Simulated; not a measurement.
```xyz
12
Lattice="3.3206 0.0000 0.0000 -1.6603 2.8758 0.0000 0.0000 0.0000 38.7247" Properties=species:S:1:pos:R:3 pbc="T T T"
Mo    0.0000    1.9172    3.7462
Mo    0.0000    1.9172   27.4717
Mo    1.6603    0.9586   11.2530
Mo    1.6603    0.9586   34.9785
Se    1.6603    0.9586    2.0772
Se    1.6603    0.9586   25.8030
Se    0.0000    1.9172    9.5840
Se    0.0000    1.9172   33.3098
Se    1.6603    0.9586    5.4149
Se    1.6603    0.9586   29.1407
Se    0.0000    1.9172   12.9217
Se    0.0000    1.9172   36.6475
```

Space group P-3m1; a structure from a database of computed crystals, not necessarily the ambient phase.

Level of theory: Kohn-Sham DFT of a periodic cell, PBE, built-in PAW.

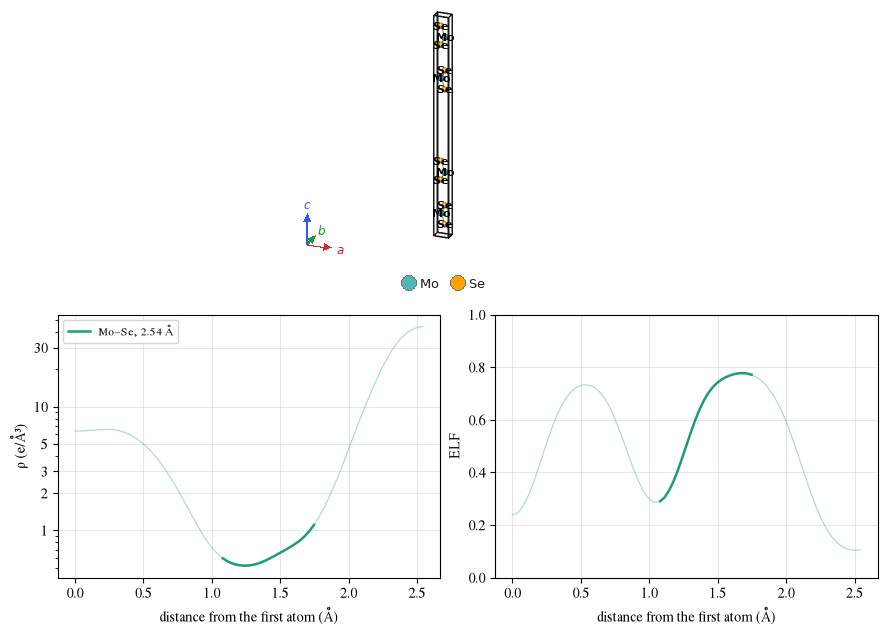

MoSe2. Valence electron density and electron localisation function along straight lines between neighbouring atoms. Thin, pale parts lie inside the atomic spheres. The structure is drawn too.

Core electrons are frozen (PAW), and the valence fields are smoothed inside the atomic spheres.

Question: What can be read from the curves?

Answer: Mo–Se (2.54 Å): ρ at the midpoint is about 0.52 e/Å³; the ELF is about 0.50 at the midpoint.

Cost: a run of the PBE cell relaxation behind this (12 atoms in its input) needed 60 s of wall time on 4 threads of Intel Xeon Platinum 8259CL (Skylake/Cascade Lake), with a peak memory of 1.3 GiB. The host was shared, so the time is rough. The program was a development build.
